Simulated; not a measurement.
## Run report: NaCl, molecular dynamics

System: NaCl (Pm-3m, 2 atoms in the cell).
Method: DFT PBE, scalar-relativistic, plane waves, PAW, no spin polarisation.

The structure derives from a Materials Project entry. It belongs to a series of runs on one base structure; here: input drawn at random. Figures and captions count atoms from 1; the log counts them from 0 in places.

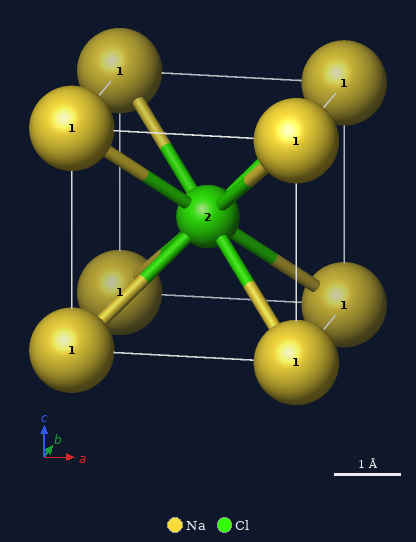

The structure as given in the input (ball-and-stick view of the cell of the calculation, seen slightly off an axis; atoms are numbered from 1 in the order of the input).

**The input**
```yaml
crystal:
  lattice:
    - [3.50219, 0.0, 0.0]
    - [0.0, 3.50219, 0.0]
    - [0.0, 0.0, 3.50219]
  atoms:
    - { symbol: Na, position: [0.0, 0.0, 0.0] }
    - { symbol: Cl, position: [0.5, 0.5, 0.5] }
basis:
  ecutwfc: 410
kpoints:
  mp_grid: { grid: [2, 2, 2] }
hamiltonian:
  xc: pbe
scf:
  occupations: { method: tetrahedron_uncorrected }
  max_iter: 300
output:
  forces: true
  stress: true
  eigenvalues: true
md:
  timestep: 0.5
  n_steps: 3
  ensemble: nvt_nose_hoover
  temperature: 2500
  initial_velocities: maxwell_boltzmann
  seed: 95
```

Hardware: 1 thread of an x86-64 CPU, shared host.

Command:
```bash
dft run input.yaml --threads 1 --pin off --max-ram 1331MiB --backend cpu --events-out ev --progress --plain --runs-dir out
```

**Log**
```
Warning: md: with tetrahedron occupations the Hellmann–Feynman forces and the energy need not agree, and the misfit can accumulate along the trajectory (scf.occupations.method in the input reference, under Limitations); prefer a smearing scheme for the dynamics
Warning: md: disabling space-group detection — thermal motion breaks the input geometry's symmetry, so no spatial operation reduces the k-mesh or symmetrises the density; time reversal is kept, so that k and −k are solved as one point where they differ and the mesh holds both, and exact exchange and, on two spinor components, a DFT+U term hold to it where the run has them: on two components no moment then forms, and a state that bears one, which a typed moment (crystal.atoms[].spin; refused beside efield: under a hybrid functional) reaches, can lie lower, under hf by electronvolts; crystal.symmetry.detect: false (a key that needs symmetry detection or time reversal refuses this as the deck is read) with time_reversal: false beside it drops time reversal too
Warning: basis.ecutwfc = 410 eV is below the records' recommended 420 eV, and the density's cutoff is lower with it unless basis.ecutrho_ratio is high enough to keep the records' density cutoff: compare with a run at a higher cutoff
Warning: output.stress: scf.convergence.dr2_threshold = 1e-7 eV (the SCF's general default) is looser than the 2e-10 eV advised for a printed stress (1e-10 eV for each atom of the cell: 2). What an SCF threshold leaves in a stress goes as its square root, and in the free energy as the threshold itself, and one threshold admits the most on a small cell: of the crystals measured, under no hybrid functional and no lock of the moments, on runs that ended without the residual-converged pass, on stresses that held no estimate of that error, the worst erred by over 100 MPa in a component at 1e-7 eV an atom and by under 5 at 1e-10. Set scf.convergence.dr2_threshold to 2e-10 eV or tighter. The threshold is an SCF's pass mark: one that does not reach it within its budget of iterations ends unconverged, or closes short of it on a stop that the run arms, and scf.convergence.dr2_threshold's page says what that costs each kind of run
band count auto-derived: 16 (N_el = 16.0; filled up to band 8; 12 by the electrons, moments and atoms)
Engine: dft, x86_64-unknown-linux-gnu
Pseudopotentials: kind: paw
Pseudopotential: Na, paw, valence charge 9, recommended cutoff 420 eV (normal), Na.paw
Pseudopotential: Cl, paw, valence charge 7, recommended cutoff 420 eV (normal), Cl.paw
Functional definition: PBE
  parameter kappa = 0.804
  parameter beta = 0.06672455060314922
  exchange = pbe_x(kappa = kappa, mu = beta*pi^2/3)
  correlation = pbe_c(beta = beta)
Crystal: 2 atoms, lattice volume = 42.956 Å³
Basis set: ecut = 410 eV, 799 PW (Γ), exchange–correlation on 48×48×48 points (8 copies of the dense FFT grid, shifted against one another)
Bands: 16, of which v1, the nominal top of the filled ones, is band 8 counted from 1 (7 counted from 0)
Symmetry: 1 space group operations
k-points: 8
Non-local potential: Na, projectors of the file, l = 0: 3, l = 1: 2, l = 2: 1
Non-local potential: Cl, projectors of the file, l = 0: 2, l = 1: 2, l = 2: 2
PAW form: soft (Blöchl's): semilocal exchange-correlation on the pseudo side does not see the compensation charge
PAW one-centre angular grid: Na, 110 points (default); XC on 64 Gauss nodes
PAW one-centre angular grid: Cl, 110 points (default); XC on 64 Gauss nodes
Initial density: superposition of atomic densities (neutral atoms: chi_scale 0, normalization atom), corrected by the library's trained network
Initial wavefunctions: pseudopotential atomic-orbital guess
Functional: x = pbe(κ = 0.804, μ = 0.2195149727645171), c = pbe(β = 0.06672455060314922)
SCF iter   1: F=—  HF=-2568.761338 eV  |F-HF|=—  |Δ(HF+E_count)|=         —  Δρ=7.58e-3  dr2=4.38e-2  ethr=1.77e-3  ⟨swp⟩=6.0  Hψ=663  notcnv=0
preconditioner: auto → none  [insulator: Δε(μ)=3.962 eV  Ē_g=16.438 eV  n_scr=6 (ndim 8)  ℏωp=16.0 eV  f_vac=0.010  ε∞_Penn≈2.0]
SCF iter   2: F=—  HF=-2568.748860 eV  |F-HF|=—  |Δ(HF+E_count)|=   1.25e-2  Δρ=2.05e-3  dr2=1.08e-3  ethr=2.74e-4  ⟨swp⟩=2.1  Hψ=256  notcnv=0  defer=18
SCF iter   3: F=—  HF=-2568.749212 eV  |F-HF|=—  |Δ(HF+E_count)|=   3.51e-4  Δρ=9.05e-4  dr2=2.48e-4  ethr=6.75e-6  ⟨swp⟩=2.1  Hψ=181  notcnv=0  defer=18
SCF iter   4: F=—  HF=-2568.749437 eV  |F-HF|=—  |Δ(HF+E_count)|=   2.26e-4  Δρ=1.83e-4  dr2=1.19e-5  ethr=1.55e-6  ⟨swp⟩=2.4  Hψ=184  notcnv=0  defer=18
SCF iter   5: F=—  HF=-2568.749415 eV  |F-HF|=—  |Δ(HF+E_count)|=   2.20e-5  Δρ=2.27e-5  dr2=2.11e-7  ethr=7.46e-8  ⟨swp⟩=2.4  Hψ=197  notcnv=0  defer=18
SCF iter   6: F=-2568.749416 eV  HF=-2568.749416 eV  |F-HF|=6.32e-9  |Δ(HF+E_count)|=   4.18e-7  Δρ=2.80e-6  dr2=1.78e-9  ethr=6.25e-10  ⟨swp⟩=4.0  Hψ=318  notcnv=0
SCF 1 converged in 6 iterations: F = -2568.749416 eV  dr2 = 1.78e-9
  greatest PAW one-centre occupation: 0.999 electrons in one spin orbital (limit 2), on the Na atom at site 0 (counted from 0), in its partial waves of l = 0
md step     0: t =     0.00 fs  T =  2500.0 K  F+E_penalty+E_count = -2568.74941554 eV  E_kin = 0.323150 eV  conserved = -2568.42626554 eV  P_inst = 5.4864 GPa  (6 SCF iters)
Initial density: handed on by an earlier stage of this run
Initial wavefunctions: those handed on with the density
iter 1 solved again at ethr=1.01e-6 eV; its pass at ethr=3.10e-3 eV (dr2=1.61e-4 eV) is discarded
SCF iter   1: F=—  HF=-2568.749525 eV  |F-HF|=—  |Δ(HF+E_count)|=         —  Δρ=7.42e-4  dr2=1.64e-4  ethr=1.01e-6  ⟨swp⟩=3.0  Hψ=762  notcnv=0
preconditioner: auto → none  [insulator: Δε(μ)=3.795 eV  Ē_g=16.302 eV  n_scr=6 (ndim 8)  ℏωp=16.0 eV  f_vac=0.032  ε∞_Penn≈2.0]
SCF iter   2: F=—  HF=-2568.749458 eV  |F-HF|=—  |Δ(HF+E_count)|=   6.76e-5  Δρ=3.26e-4  dr2=2.62e-5  ethr=1.01e-6  ⟨swp⟩=2.4  Hψ=196  notcnv=0
SCF iter   3: F=—  HF=-2568.749407 eV  |F-HF|=—  |Δ(HF+E_count)|=   5.09e-5  Δρ=3.68e-5  dr2=4.23e-7  ethr=1.64e-7  ⟨swp⟩=2.9  Hψ=261  notcnv=0
SCF iter   4: F=-2568.749407 eV  HF=-2568.749407 eV  |F-HF|=1.98e-8  |Δ(HF+E_count)|=   6.76e-8  Δρ=1.04e-5  dr2=1.00e-8  ethr=6.25e-10  ⟨swp⟩=4.0  Hψ=319  notcnv=0
SCF 2 converged in 4 iterations: F = -2568.749407 eV  dr2 = 1.00e-8
md step     1: t =     0.50 fs  T =  2499.9 K  F+E_penalty+E_count = -2568.74940654 eV  E_kin = 0.323141 eV  conserved = -2568.42626604 eV  P_inst = 5.4871 GPa  (4 SCF iters)
iter 1 solved again at ethr=1.00e-6 eV; its pass at ethr=3.10e-3 eV (dr2=1.60e-4 eV) is discarded
SCF iter   1: F=—  HF=-2568.749492 eV  |F-HF|=—  |Δ(HF+E_count)|=         —  Δρ=7.44e-4  dr2=1.64e-4  ethr=1.00e-6  ⟨swp⟩=3.0  Hψ=762  notcnv=0
preconditioner: auto → none  [insulator: Δε(μ)=3.796 eV  Ē_g=16.302 eV  n_scr=6 (ndim 8)  ℏωp=16.0 eV  f_vac=0.031  ε∞_Penn≈2.0]
SCF iter   2: F=—  HF=-2568.749425 eV  |F-HF|=—  |Δ(HF+E_count)|=   6.71e-5  Δρ=3.28e-4  dr2=2.62e-5  ethr=1.00e-6  ⟨swp⟩=2.2  Hψ=195  notcnv=0
SCF iter   3: F=—  HF=-2568.749380 eV  |F-HF|=—  |Δ(HF+E_count)|=   4.53e-5  Δρ=3.73e-5  dr2=4.27e-7  ethr=1.64e-7  ⟨swp⟩=2.9  Hψ=260  notcnv=0
SCF iter   4: F=-2568.749379 eV  HF=-2568.749379 eV  |F-HF|=2.16e-8  |Δ(HF+E_count)|=   6.08e-8  Δρ=1.07e-5  dr2=1.07e-8  ethr=6.25e-10  ⟨swp⟩=4.0  Hψ=319  notcnv=0
SCF 3 converged in 4 iterations: F = -2568.749379 eV  dr2 = 1.07e-8
md step     2: t =     1.00 fs  T =  2499.7 K  F+E_penalty+E_count = -2568.74937949 eV  E_kin = 0.323112 eV  conserved = -2568.42626706 eV  P_inst = 5.4893 GPa  (4 SCF iters)
iter 1 solved again at ethr=1.00e-6 eV; its pass at ethr=3.10e-3 eV (dr2=1.60e-4 eV) is discarded
SCF iter   1: F=—  HF=-2568.749451 eV  |F-HF|=—  |Δ(HF+E_count)|=         —  Δρ=7.44e-4  dr2=1.64e-4  ethr=1.00e-6  ⟨swp⟩=3.0  Hψ=768  notcnv=0
preconditioner: auto → none  [insulator: Δε(μ)=3.796 eV  Ē_g=16.303 eV  n_scr=6 (ndim 8)  ℏωp=16.0 eV  f_vac=0.031  ε∞_Penn≈2.0]
SCF iter   2: F=—  HF=-2568.749385 eV  |F-HF|=—  |Δ(HF+E_count)|=   6.61e-5  Δρ=3.28e-4  dr2=2.62e-5  ethr=1.00e-6  ⟨swp⟩=2.2  Hψ=195  notcnv=0
SCF iter   3: F=—  HF=-2568.749334 eV  |F-HF|=—  |Δ(HF+E_count)|=   5.11e-5  Δρ=3.73e-5  dr2=4.29e-7  ethr=1.63e-7  ⟨swp⟩=3.2  Hψ=263  notcnv=0  defer=1
SCF iter   4: F=-2568.749334 eV  HF=-2568.749334 eV  |F-HF|=2.19e-8  |Δ(HF+E_count)|=   6.05e-8  Δρ=1.07e-5  dr2=1.09e-8  ethr=6.25e-10  ⟨swp⟩=4.0  Hψ=319  notcnv=0
SCF 4 converged in 4 iterations: F = -2568.749334 eV  dr2 = 1.09e-8
md step     3: t =     1.50 fs  T =  2499.4 K  F+E_penalty+E_count = -2568.74933415 eV  E_kin = 0.323066 eV  conserved = -2568.42626813 eV  P_inst = 5.4931 GPa  (4 SCF iters)
```

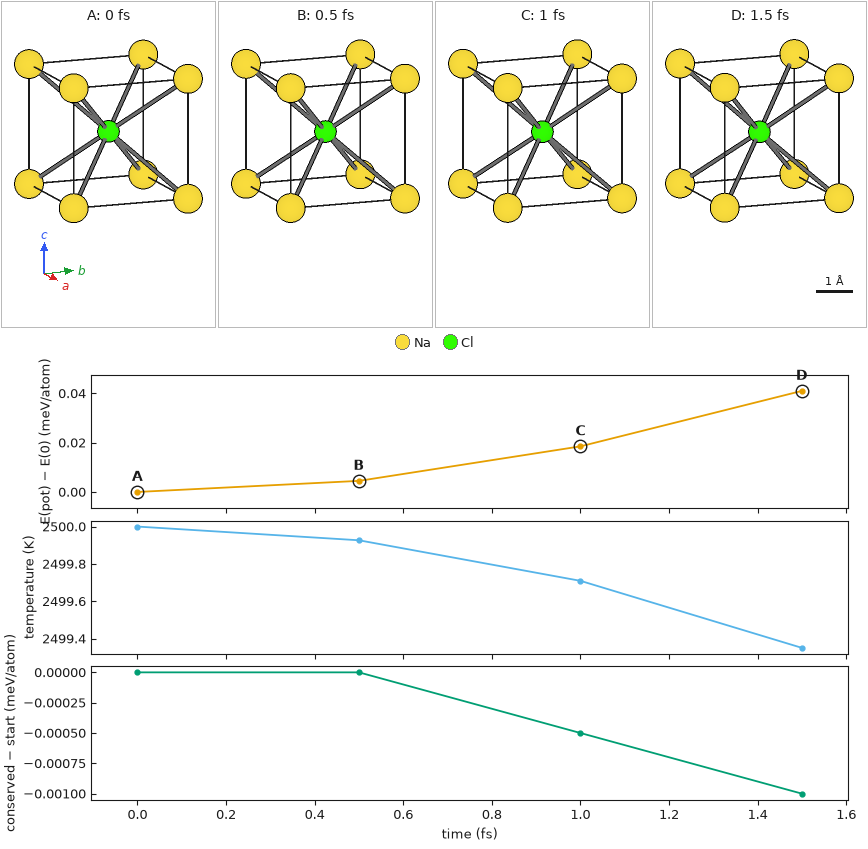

Frames of the molecular dynamics (ball-and-stick, simulation cell, seen slightly off an axis) above the curves, on which the letters mark them. The trajectory kept here has 4 frames over 1.5 fs. The temperature starts at 2500 K, ranges from 2499 to 2500 K and averages 2500 K over the second half. The potential energy ends 0.0 meV/atom above its first value. The conserved quantity stays within 0.001 meV/atom. With the common drift removed, the root-mean-square displacement is 0.02 Å.

```
SCF converged after 4 iterations
Free energy (F): -2568.749334 eV
Harris-Foulkes:  -2568.749334 eV  (|F-HF|=2.19e-8)
Internal energy: -2568.749334 eV  (E = F + TS)
E sigma→0 (E₀):  -2568.749334 eV
Fermi energy:    2.624165 eV
--- Per-component energies (eV) ---
  E_band       = -227.988060
  E_kinetic    = 284.920327
  E_local      = -1476.538478  (includes V_loc(G=0)·N_el)
  E_nonlocal   = 143.486243
  E_hartree    = 515.557988
  E_xc         = -147.439532
  E_vxc        = -173.858870  (∫ρ·V_xc dr)
  E_paw        = -922.772486  (= ΣΔE_a)
  E_vpaw       = -37.113404  (= ΣTr[D̂ρ^β])
  E_aug_tail   = 0.000076  (compensation charges beyond the density's cutoff)
  E_ewald      = -965.963472
  E_smearing   = -0.000000  (= −TS)
  E_closure    = -0.000000  (closes the sum)
  Σ components = -2568.749334   (vs F -2568.749334, Δ=0.00e0)
--- Forces (eV/Å), atoms counted from 1 ---
  atom   1  Na     0.00282455    -0.00156083    -0.00420072
  atom   2  Cl    -0.00277808     0.00153526     0.00413123
  max |Σ_I F_I| component: 6.95e-5 eV/Å
--- Stress (GPa, compression-positive) ---
        3.886283      -0.002230      -0.006049
       -0.002230       3.885807       0.003333
       -0.006049       0.003333       3.887135
  P = ⅓ Tr σ = 3.8864 GPa (38.864 kbar)
--- Band table (eV; the first three rows and the last of 8) ---
  k-point 0: bands = ["-47.9829", "-19.8789", "-19.8788", "-19.8788", "-10.7327", "2.1156", "2.1157", "2.1158", "6.4197", "11.0013", "11.0020", "18.0321", "18.0336", "18.0339", "18.0948", "18.0974"]
  k-point 1: bands = ["-47.9814", "-19.9183", "-19.8753", "-19.8753", "-10.3678", "-0.3947", "2.3591", "2.3593", "9.3714", "11.0423", "12.9006", "14.1530", "14.1549", "15.4216", "18.9598", "20.7644"]
  k-point 2: bands = ["-47.9814", "-19.9182", "-19.8753", "-19.8753", "-10.3677", "-0.3949", "2.3591", "2.3595", "9.3713", "11.0417", "12.9012", "14.1510", "14.1562", "15.4227", "18.9600", "20.7648"]
  k-point 7: bands = ["-47.9785", "-19.9048", "-19.9048", "-19.9048", "-9.8146", "0.7393", "0.7394", "0.7396", "9.5140", "9.5142", "9.5150", "13.9766", "18.4009", "18.4014", "18.4030", "21.2950"]
--- MD trajectory: 3 steps, t = 0.0 → 1.5 fs ---
  final state: T = 2499.4 K   F+E_penalty+E_count = -2568.74933415 eV   E_kin = 0.323066 eV
  conserved energy: peak-to-peak 2.588e-6 eV (1.294e-6 eV/atom) over 1.5 fs
```

**File md.tsv**
```
# step	time_fs	lagrangian_ev	e_kin_ev	conserved_ev	temperature_k	n_scf	instantaneous_pressure_gpa	pulay_correction_pressure_gpa	volume_ang3	basis_selection	selection_volumetric_strain	selection_max_deviatoric_strain	pulay_correction_read	pulay_correction_kernel_widenings	a_ang	b_ang	c_ang	alpha_deg	beta_deg	gamma_deg	quantum_kinetic_energy_ev	gyration_radius_ang	target_temperature_k	e_deformation_potential
0	0.000000	-2.5687494155e3	3.2314999733e-1	-2.5684262655e3	2500.0000	6	5.4864222052e0	5.2967273257e-3	nan	nan	nan	nan	nan	nan	nan	nan	nan	nan	nan	nan	nan	nan	nan	0.0000000000e0
1	0.500000	-2.5687494065e3	3.2314050694e-1	-2.5684262660e3	2499.9266	4	5.4871203594e0	5.2970535075e-3	nan	nan	nan	nan	nan	nan	nan	nan	nan	nan	nan	nan	nan	nan	nan	0.0000000000e0
2	1.000000	-2.5687493795e3	3.2311243033e-1	-2.5684262671e3	2499.7094	4	5.4893443485e0	5.2969827119e-3	nan	nan	nan	nan	nan	nan	nan	nan	nan	nan	nan	nan	nan	nan	nan	0.0000000000e0
3	1.500000	-2.5687493342e3	3.2306602961e-1	-2.5684262681e3	2499.3504	4	5.4930586439e0	5.2968239142e-3	nan	nan	nan	nan	nan	nan	nan	nan	nan	nan	nan	nan	nan	nan	nan	0.0000000000e0
```

**Trajectory as extended XYZ (Å, eV, eV/Å), 4 frames, from step=0 to step=3**
```
2
Lattice="3.5022 0.0000 0.0000 0.0000 3.5022 0.0000 0.0000 0.0000 3.5022" Properties=species:S:1:pos:R:3:forces:R:3 step=0 time_fs=0.0 energy=-2568.74942 temperature=2500.0 pressure_GPa=5.49
Na    0.0000    0.0000    0.0000    0.0000   0.0000   0.0000
Cl    1.7511    1.7511    1.7511    0.0000   0.0000   0.0000
2
Lattice="3.5022 0.0000 0.0000 0.0000 3.5022 0.0000 0.0000 0.0000 3.5022" Properties=species:S:1:pos:R:3:forces:R:3 step=1 time_fs=0.5 energy=-2568.74941 temperature=2499.9 pressure_GPa=5.49
Na   -0.0034    0.0019    0.0051    0.0010  -0.0005  -0.0015
Cl    1.7533    1.7499    1.7478   -0.0009   0.0005   0.0014
2
Lattice="3.5022 0.0000 0.0000 0.0000 3.5022 0.0000 0.0000 0.0000 3.5022" Properties=species:S:1:pos:R:3:forces:R:3 step=2 time_fs=1.0 energy=-2568.74938 temperature=2499.7 pressure_GPa=5.49
Na   -0.0068    0.0038    0.0102    0.0019  -0.0010  -0.0028
Cl    1.7555    1.7487    1.7445   -0.0018   0.0010   0.0027
2
Lattice="3.5022 0.0000 0.0000 0.0000 3.5022 0.0000 0.0000 0.0000 3.5022" Properties=species:S:1:pos:R:3:forces:R:3 step=3 time_fs=1.5 energy=-2568.74933 temperature=2499.4 pressure_GPa=5.49
Na   -0.0102    0.0056    0.0153    0.0028  -0.0016  -0.0042
Cl    1.7577    1.7474    1.7412   -0.0028   0.0015   0.0041
```

**Summary**

- outcome: finished
- mean temperature over the second half: 2500 K
- trajectory: 3 steps, 1.5 fs
- ensemble: nvt_nose_hoover
- temperature in the input: 2500 K
- time step: 0.5 fs
- space group of the start (tolerance 0.01 Å): Pm-3m (221)
- electrons treated: 16
- potential energy (free energy of the electrons) (last step): −2568.7493 eV
- Fermi energy (last step): 2.624 eV
- gap on the k-point mesh (last step): 3.80 eV
- pressure (without the kinetic term) (last step): 3.89 GPa
- largest force (length of the vector) (last step): 0.005 eV/Å
- wall time: 2.9 s
- peak memory: 0.28 GiB

**Remarks**

The k-point mesh is coarse (a preliminary or cheap run), so energies and forces are approximate. Notes on the run: the cutoff is below the recommended one; the SCF threshold is looser than advised for the printed stress. So short a trajectory is not equilibrated.
